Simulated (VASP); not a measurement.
## BePd: geometry relaxation (part 2 of 2)

The same run, continued: BePd (Pm-3m, 2 atoms in the cell); Kohn-Sham DFT of a periodic cell, PBEsol, VASP PAW PBE potentials, recommended, no spin polarisation (VASP 6.6.1); cutoff 600 eV, 14×14×14 k-mesh, Gaussian smearing of 0.1 eV. The structure derives from an entry of the Crystallography Open Database. It belongs to a series of runs on one base structure; here: relaxed again under DFT PBEsol, scalar-relativistic, plane waves, PAW.

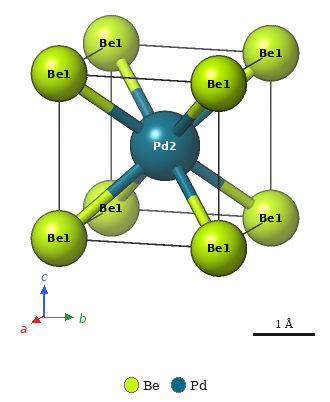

Figure 1. The geometry at step 1 of the log (ball-and-stick view of the cell of the calculation, seen slightly off an axis; atoms are numbered from 1 in the order of the input).

**Parts of OUTCAR, continued**
```
 k-point     2 :       0.0714    0.0000    0.0000
  band No.  band energies     occupation
      1       0.0766      2.00000
      2       4.0804      2.00000
      3       4.1081      2.00000
      4       7.1519      2.00000
      5       7.1519      2.00000
      6       7.2542      2.00000
      7      14.5122      0.00000
      8      15.0805      0.00000
      9      15.0805      0.00000
     10      23.5291      0.00000

 k-point     3 :       0.1429    0.0000    0.0000
  band No.  band energies     occupation
      1       0.3596      2.00000
      2       4.1426      2.00000
      3       4.2489      2.00000
      4       6.9008      2.00000
      5       6.9008      2.00000
      6       7.2731      2.00000
      7      13.5714      0.00000
      8      15.5982      0.00000
      9      15.5982      0.00000
     10      23.1022      0.00000

 k-point     4 :       0.2143    0.0000    0.0000
  band No.  band energies     occupation
      1       0.8010      2.00000
      2       4.2346      2.00000
      3       4.4537      2.00000
      4       6.5724      2.00000
      5       6.5724      2.00000
      6       7.3006      2.00000
      7      12.4199      0.00000
      8      16.3694      0.00000
      9      16.3694      0.00000
     10      22.5186      0.00000

 k-point     5 :       0.2857    0.0000    0.0000
  band No.  band energies     occupation
      1       1.3529      2.00000
      2       4.3397      2.00000
      3       4.6733      2.00000
      4       6.2446      2.00000
      5       6.2446      2.00000
      6       7.3313      2.00000
      7      11.2943      0.00000
      8      17.3073      0.00000
      9      17.3073      0.00000
     10      21.9098      0.00000

 [... the levels of 18 k-points are left out ...]

 k-point    24 :       0.3571    0.2143    0.0000
  band No.  band energies     occupation
      1       2.6551      2.00000
      2       4.2915      2.00000
      3       5.0869      2.00000
      4       6.1387      2.00000
      5       6.1644      2.00000
      6       6.8647      2.00000
      7      10.6472      0.00000
      8      15.8574      0.00000
      9      18.5581      0.00000
     10      20.4218      0.00000

 [... further k-points ...]

------------------------ aborting loop because EDIFF is reached ----------------------------------------

  FORCE on cell =-STRESS in cart. coord.  units (eV):
  Direction    XX          YY          ZZ          XY          YZ          ZX
  --------------------------------------------------------------------------------------
  -------------------------------------------------------------------------------------
  Total       -0.8232605     -0.8232605     -0.8232605     -0.0000000      0.0000000     -0.0000000
  in kB      -58.2722406    -58.2722406    -58.2722406     -0.0000000      0.0000000     -0.0000000
  external PRESSURE =     -58.2722406 kB  Pullay stress =       0.0000000 kB

 VOLUME and BASIS-vectors are now :
 -----------------------------------------------------------------------------
  energy-cutoff  :      600.00
  volume of cell :       22.64
      direct lattice vectors                 reciprocal lattice vectors
     2.828755317  0.000000000  0.000000000     0.353512371  0.000000000  0.000000000
     0.000000000  2.828755317  0.000000000     0.000000000  0.353512371  0.000000000
     0.000000000  0.000000000  2.828755317     0.000000000  0.000000000  0.353512371

 POSITION                                       TOTAL-FORCE (eV/Angst)
 -----------------------------------------------------------------------------------
      0.00000      0.00000      0.00000         0.000000      0.000000      0.000000
      1.41438      1.41438      1.41438         0.000000      0.000000      0.000000
 -----------------------------------------------------------------------------------
    total drift:                                0.000000     -0.000000     -0.000000

  FREE ENERGIE OF THE ION-ELECTRON SYSTEM (eV)
  ---------------------------------------------------
  free  energy   TOTEN  =       -11.1992774159 eV

  energy  without entropy=      -11.1945858631  energy(sigma->0) =      -11.19693164

--------------------------------------- Ionic step        2  -------------------------------------------

 number of electron      12.0000003 magnetization

------------------------ aborting loop because EDIFF is reached ----------------------------------------

  FORCE on cell =-STRESS in cart. coord.  units (eV):
  Direction    XX          YY          ZZ          XY          YZ          ZX
  --------------------------------------------------------------------------------------
  -------------------------------------------------------------------------------------
  Total        0.7453137      0.7453137      0.7453137      0.0000000     -0.0000000      0.0000000
  in kB       56.0269160     56.0269160     56.0269160      0.0000000     -0.0000000      0.0000000
  external PRESSURE =      56.0269160 kB  Pullay stress =       0.0000000 kB

 VOLUME and BASIS-vectors are now :
 -----------------------------------------------------------------------------
  energy-cutoff  :      600.00
  volume of cell :       21.31
      direct lattice vectors                 reciprocal lattice vectors
     2.772581509  0.000000000 -0.000000000     0.360674699  0.000000000  0.000000000
    -0.000000000  2.772581509 -0.000000000    -0.000000000  0.360674699 -0.000000000
    -0.000000000  0.000000000  2.772581509     0.000000000  0.000000000  0.360674699

 POSITION                                       TOTAL-FORCE (eV/Angst)
 -----------------------------------------------------------------------------------
      0.00000      0.00000      0.00000        -0.000000     -0.000000      0.000000
      1.38629      1.38629      1.38629         0.000000      0.000000      0.000000
 -----------------------------------------------------------------------------------
    total drift:                                0.000000     -0.000000     -0.000000

  FREE ENERGIE OF THE ION-ELECTRON SYSTEM (eV)
  ---------------------------------------------------
  free  energy   TOTEN  =       -11.2029245346 eV

  energy  without entropy=      -11.1985958182  energy(sigma->0) =      -11.20076018

--------------------------------------- Ionic step        3  -------------------------------------------

 number of electron      12.0000005 magnetization

 Free energy of the ion-electron system (eV)
  ---------------------------------------------------
  ext. energy  EPLUGINS =         0.00000000
  ---------------------------------------------------
  free energy    TOTEN  =       -11.21300315 eV

  energy without entropy =      -11.20846970  energy(sigma->0) =      -11.21073643

 E-fermi :  10.0237     XC(G=0): -12.5875     alpha+bet :-17.0501

 val. band max:       10.0193255400   @ k =   0.5000   0.0000   0.0000
 cond. band min:      10.0571566748   @ k =   0.5000   0.1429   0.1429
 fundamental gap:      0.0378311349
 Fermi energy:        10.0237241525

 k-point     1 :       0.0000    0.0000    0.0000
  band No.  band energies     occupation
      1       0.2121      2.00000
      2       4.3001      2.00000
      3       4.3001      2.00000
      4       7.6626      2.00000
      5       7.6626      2.00000
      6       7.6626      2.00000
      7      15.4268      0.00000
      8      15.4268      0.00000
      9      15.4268      0.00000
     10      24.4208      0.00000

 k-point     2 :       0.0714    0.0000    0.0000
  band No.  band energies     occupation
      1       0.3117      2.00000
      2       4.3231      2.00000
      3       4.3528      2.00000
      4       7.5611      2.00000
      5       7.5611      2.00000
      6       7.6697      2.00000
      7      15.0427      0.00000
      8      15.6189      0.00000
      9      15.6189      0.00000
     10      24.2459      0.00000

 k-point     3 :       0.1429    0.0000    0.0000
  band No.  band energies     occupation
      1       0.6007      2.00000
      2       4.3885      2.00000
      3       4.5027      2.00000
      4       7.2949      2.00000
      5       7.2949      2.00000
      6       7.6897      2.00000
      7      14.1001      0.00000
      8      16.1573      0.00000
      9      16.1573      0.00000
     10      23.7753      0.00000

 k-point     4 :       0.2143    0.0000    0.0000
  band No.  band energies     occupation
      1       1.0495      2.00000
      2       4.4852      2.00000
      3       4.7230      2.00000
      4       6.9479      2.00000
      5       6.9479      2.00000
      6       7.7188      2.00000
      7      12.9446      0.00000
      8      16.9570      0.00000
      9      16.9570      0.00000
     10      23.1391      0.00000

 k-point     5 :       0.2857    0.0000    0.0000
  band No.  band energies     occupation
      1       1.6062      2.00000
      2       4.5956      2.00000
      3       4.9648      2.00000
      4       6.6024      2.00000
      5       6.6024      2.00000
      6       7.7514      2.00000
      7      11.8149      0.00000
      8      17.9273      0.00000
      9      17.9273      0.00000
     10      22.4825      0.00000

 [... the levels of 18 k-points are left out ...]

 k-point    24 :       0.3571    0.2143    0.0000
  band No.  band energies     occupation
      1       2.9273      2.00000
      2       4.5627      2.00000
      3       5.3845      2.00000
      4       6.4908      2.00000
      5       6.5172      2.00000
      6       7.2570      2.00000
      7      11.1550      0.00000
      8      16.5127      0.00000
      9      19.2097      0.00000
     10      21.1064      0.00000

 [... further k-points ...]

------------------------ aborting loop because EDIFF is reached ----------------------------------------

  FORCE on cell =-STRESS in cart. coord.  units (eV):
  Direction    XX          YY          ZZ          XY          YZ          ZX
  --------------------------------------------------------------------------------------
  -------------------------------------------------------------------------------------
  Total       -0.0006263     -0.0006263     -0.0006263      0.0000000      0.0000000      0.0000000
  in kB       -0.0458047     -0.0458047     -0.0458047      0.0000000      0.0000000      0.0000000
  external PRESSURE =      -0.0458047 kB  Pullay stress =       0.0000000 kB

 VOLUME and BASIS-vectors are now :
 -----------------------------------------------------------------------------
  energy-cutoff  :      600.00
  volume of cell :       21.91
      direct lattice vectors                 reciprocal lattice vectors
     2.798087766  0.000000000 -0.000000000     0.357386931  0.000000000  0.000000000
    -0.000000000  2.798087766 -0.000000000    -0.000000000  0.357386931 -0.000000000
    -0.000000000  0.000000000  2.798087766     0.000000000  0.000000000  0.357386931

 POSITION                                       TOTAL-FORCE (eV/Angst)
 -----------------------------------------------------------------------------------
      0.00000      0.00000      0.00000        -0.000000     -0.000000      0.000000
      1.39904      1.39904      1.39904         0.000000      0.000000      0.000000
 -----------------------------------------------------------------------------------
    total drift:                                0.000000     -0.000000     -0.000000

  FREE ENERGIE OF THE ION-ELECTRON SYSTEM (eV)
  ---------------------------------------------------
  free  energy   TOTEN  =       -11.2130031509 eV

  energy  without entropy=      -11.2084697020  energy(sigma->0) =      -11.21073643

 reached required accuracy - stopping structural energy minimisation
```

**CONTCAR**
```
BePd
   1.00000000000000
     2.7980877661930488    0.0000000000000000   -0.0000000000000000
    -0.0000000000000000    2.7980877661930488   -0.0000000000000000
    -0.0000000000000000    0.0000000000000000    2.7980877661930488
  Be              Pd
     1     1
Direct
     0.0000000000000000    0.0000000000000000    0.0000000000000000
     0.5000000000000000    0.5000000000000000    0.5000000000000000

  0.00000000E+00  0.00000000E+00  0.00000000E+00
  0.00000000E+00  0.00000000E+00  0.00000000E+00
```

**Trajectory as extended XYZ (Å, eV, eV/Å), 3 frames, from step=0 to step=2**
```
2
Lattice="2.8288 0.0000 0.0000 0.0000 2.8288 0.0000 0.0000 0.0000 2.8288" Properties=species:S:1:pos:R:3:forces:R:3 step=0 energy=-11.19928
Be    0.0000    0.0000    0.0000    0.0000   0.0000   0.0000
Pd    1.4144    1.4144    1.4144    0.0000   0.0000   0.0000
2
Lattice="2.7726 0.0000 -0.0000 -0.0000 2.7726 -0.0000 -0.0000 0.0000 2.7726" Properties=species:S:1:pos:R:3:forces:R:3 step=1 energy=-11.20292
Be    0.0000    0.0000    0.0000    0.0000   0.0000   0.0000
Pd    1.3863    1.3863    1.3863    0.0000   0.0000   0.0000
2
Lattice="2.7981 0.0000 -0.0000 -0.0000 2.7981 -0.0000 -0.0000 0.0000 2.7981" Properties=species:S:1:pos:R:3:forces:R:3 step=2 energy=-11.21300
Be    0.0000    0.0000    0.0000    0.0000   0.0000   0.0000
Pd    1.3990    1.3990    1.3990    0.0000   0.0000   0.0000
```

This output came from the following input.

**INCAR**
```
PREC = Accurate
ENCUT = 600
EDIFF = 1E-6
ISMEAR = 0
SIGMA = 0.1
LREAL = F
LASPH = T
NELM = 60
ALGO = Normal
ISIF = 3
LWAVE = F
LCHARG = F
GGA = PS
IBRION = 2
NSW = 70
EDIFFG = -0.005
```

**KPOINTS**
```
regular mesh
0
Gamma
  14 14 14
```

**POSCAR**
```
BePd
1.0
    2.8287553172      0.0000000000      0.0000000000
    0.0000000000      2.8287553172      0.0000000000
    0.0000000000      0.0000000000      2.8287553172
Be Pd
1 1
Direct
    0.0000000000      0.0000000000      0.0000000000
    0.5000000000      0.5000000000      0.5000000000
```

Launch command:
```bash
cat potpaw_PBE.64/Be/POTCAR potpaw_PBE.64/Pd/POTCAR > POTCAR
mpirun -np 1 vasp_std > vasp.out
```

**Key numbers**

| quantity | value |
| --- | --- |
| outcome | converged |
| space group (tolerance 0.01 Å) | Pm-3m (221) |
| electrons treated | 12 |
| free energy | −11.2130 eV |
| Fermi energy | 10.024 eV |
| gap on the k-point mesh | none (metallic) |
| pressure | 0.00 GPa |
| final volume | 21.91 Å³ |
| largest force (length of the vector) at the end | under 0.001 eV/Å |
| final cell | a = 2.798 Å, b = 2.798 Å, c = 2.798 Å, α = 90.00°, β = 90.00°, γ = 90.00° |
| hardware | 1 thread of Intel Xeon (Sapphire Rapids), 192 GiB of memory available, shared host |
| wall time | 22 s |
| peak memory | 0.17 GiB |
